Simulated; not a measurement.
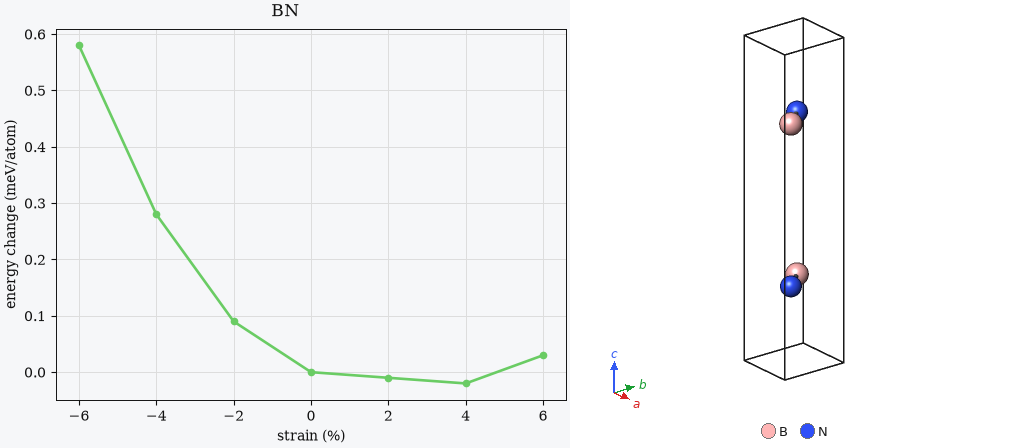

The plot gives the computed energy change against strain for BN, space group P6_3/mmc (No. 194). The cell is drawn beside the plot.

Structure:
```yaml
crystal:
  lattice:
    - [2.51218, 0.00000, 0.00000]
    - [-1.25609, 2.17561, 0.00000]
    - [0.00000, 0.00000, 8.34316]
  atoms:
    - { symbol: B, position: [0.33333, 0.66667, 0.25000] }
    - { symbol: B, position: [0.66667, 0.33333, 0.75000] }
    - { symbol: N, position: [0.33333, 0.66667, 0.75000] }
    - { symbol: N, position: [0.66667, 0.33333, 0.25000] }
```

How it was computed, with an electronic-structure code: energy, stress and cell of a relaxed crystal along a series of strains, atoms and what the cell freedom names relaxed within the symmetry; stress is positive in compression; plane waves with PAW datasets, Γ-centred k mesh; energies extrapolated to zero smearing. Level: PBE, no spin polarisation.

wave cutoff 420 eV; k mesh 12×12×4; occupations Gaussian; smearing width 0.02 eV; strain kind stretch along c with a and b held; cell freedom cell held, only c stretched.

From this curve and the settings, what does the calculation give for the band gap, c/a and stress zz at the same points?

The band gap stays open and runs from 4.510 eV at strain −6 % to 4.292 eV at 6 %. The c/a rises from 3.1218 at strain −6 % to 3.5203 at 6 %. The stress zz falls from 0.27 GPa at strain −6 % to −0.04 GPa at 6 %, and changes sign near 2 %.

```tsv
strain (%)	band gap (eV)	c/a	stress zz (GPa)
-6	4.510	3.1218	0.27
-4	4.494	3.1882	0.17
-2	4.443	3.2547	0.10
0	4.399	3.3211	0.04
2	4.359	3.3875	0.00
4	4.324	3.4539	-0.02
6	4.292	3.5203	-0.04
```

Caveats: weakly bound, no dispersion correction.

Run times: 7 timed runs behind this (PBE single point; inputs of 4 atoms) took 0.88 to 5.5 s of wall time each (median 4.2 s), on one thread of Intel Xeon 6975P-C (Granite Rapids) or Intel Xeon at 2.5 GHz (Skylake/Cascade Lake). Launch command: `dft run input.yaml --threads 1 --pin off --max-ram 2560MiB --backend cpu --events-out ev --progress --plain --runs-dir out`. The hosts were shared with other jobs. The program was a development build.
